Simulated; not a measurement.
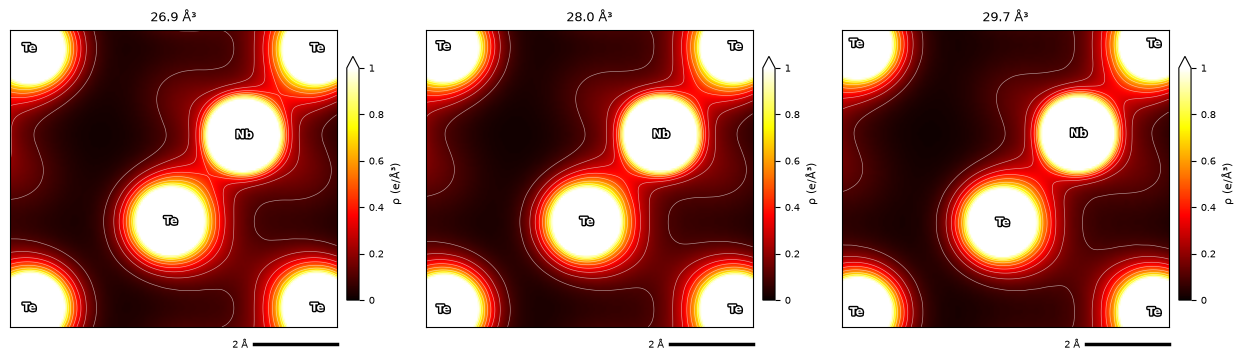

NbTe2. The valence electron density of cells scaled evenly to different volumes (given per atom above each panel), on the (110) plane of each (indices in the axes of the cell below), at one length scale and on one colour scale.

A structure from a database of computed crystals, not necessarily the ambient phase.

Level of theory: Kohn-Sham DFT of a periodic cell, LDA, built-in PAW.

The largest cell:

```cif
data_structure
_symmetry_space_group_name_H-M 'P 1'
_symmetry_Int_Tables_number 1
_cell_length_a 3.7694
_cell_length_b 3.7694
_cell_length_c 7.2423
_cell_angle_alpha 90.000
_cell_angle_beta 90.000
_cell_angle_gamma 120.000
_cell_volume 89.12
loop_
_atom_site_label
_atom_site_type_symbol
_atom_site_fract_x
_atom_site_fract_y
_atom_site_fract_z
_atom_site_occupancy
Te1 Te 0.33333 0.66667 0.25437 1
Te2 Te 0.66667 0.33333 0.74563 1
Nb1 Nb 0.00000 0.00000 0.00000 1
```

| volume (Å³/atom) | Nb–Te contact in the plane (Å) | ρ at its midpoint (e/Å³) | pressure (GPa) | 
| --- | --- | --- | --- |
| 26.85 | 2.757 | 0.406 | −0.4 | 
| 27.99 | 2.795 | 0.385 | −3.7 | 
| 29.13 | 2.833 | ? | ? | 
| 29.71 | 2.851 | 0.357 | −7.4 | 

What values belong in the row with question marks?

Answer. Over the known rows ln ρ falls by 1.37 per Å of Nb–Te distance (a least-squares line), which gives 0.366 e/Å³ at 2.833 Å; the calculation gives 0.365 e/Å³. For the pressure, a straight line in volume between the neighbouring rows gives −6.2 GPa; the calculation gives −6.3.

Time and hardware: 4 timed runs behind this (LDA single point; inputs of 3 atoms) needed 2.4 to 2.9 s of wall time each, on 2 threads of AMD EPYC 7R13 (Zen 3). Launch command: `dft run input.yaml --threads 2 --pin off --max-ram 5632MiB --backend cpu --events-out ev --progress --plain --runs-dir out`. The hosts were shared with other jobs. The program was a development build.
